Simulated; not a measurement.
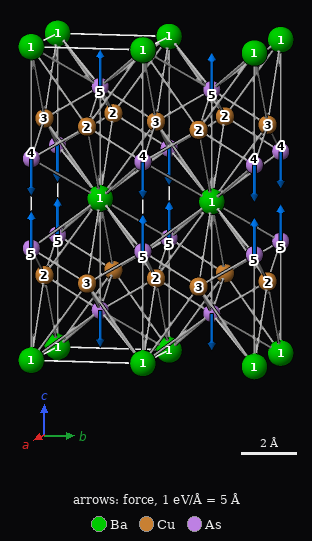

Starting geometry of solid BaCu2As2 (set up in I4/mmm) with the computed forces as blue arrows. A ball-and-stick model of the conventional cell (2 times the calculation's cell), repeated 1 × 2 × 1 with one cell outlined, seen slightly off an axis. Lengths and directions refer to the drawn axes.

Level of theory: DFT PBE, scalar-relativistic, plane waves, PAW.

Input file:
```yaml
crystal:
  lattice:
    - [-2.1165927426, 2.1165927426, 5.83341381]
    - [2.1165927426, -2.1165927426, 5.83341381]
    - [2.1165927426, 2.1165927426, -5.83341381]
  atoms:
    - { symbol: Ba, position: [0.0, 0.0, 0.0] }
    - { symbol: Cu, position: [0.25, 0.75, 0.5] }
    - { symbol: Cu, position: [0.75, 0.25, 0.5] }
    - { symbol: As, position: [0.6431398, 0.6431398, 0.0] }
    - { symbol: As, position: [0.3568602, 0.3568602, 0.0] }
basis:
  ecutwfc: 420
kpoints:
  mp_grid: { grid: [12, 12, 12] }
hamiltonian:
  xc: pbe
scf:
  occupations: { method: gaussian, width: 0.1 }
output:
  forces: true
  stress: true
  eigenvalues: true
  write_density: true
  write_potential: true
  elf: true
  volumetric_format: npy
relax:
  adjacent_minimum: "off"
  f_tol: 0.01
  max_steps: 80
  cell: { stress_tol: 0.05 }
```

Run as
```bash
dft run input.yaml --threads 2 --pin off --max-ram 5120MiB --backend cpu --events-out ev --progress --plain --runs-dir out
```

### What follows when this structure is relaxed?

It isn't relaxed: the largest force vector, on As atoms, is 0.29 eV/Å. The atoms end up moving mostly along the starting forces (cosine between the two patterns 1.00). The largest moves relative to the cell, 0.039 Å, are those of As4 and As5. As4 goes along −c. Cu and Ba stay in place. The volume changes by +0.6 %, with a = b 4.233 → 4.249 Å (+0.4 %), c 11.667 → 11.643 Å (−0.2 %). Near-neighbour distances that change, for instance: Ba1–As4 4.163 → 4.195 Å, Cu2–As4 2.456 → 2.482 Å, Ba1–As4 (another image) 3.428 → 3.417 Å. The space group stays I4/mmm (No. 139). Over 4 accepted moves (5 points after the start) the energy falls by 2.5 meV per atom. The largest force component goes from 0.29 to 0.0042 eV/Å. The pressure goes from 1.00 to 0.02 GPa. The SCF was repeated once at an unchanged geometry on a basis and grid sized afresh for the cell, which shifted the energy by less than 0.05 meV per atom at most.

Cost: a run of the PBE cell relaxation behind this (5 atoms in its input) took 2.7 min (wall time) on 2 threads of Arm Neoverse V2, with a peak memory of 0.9 GiB. The host was shared, and the program was a development build.
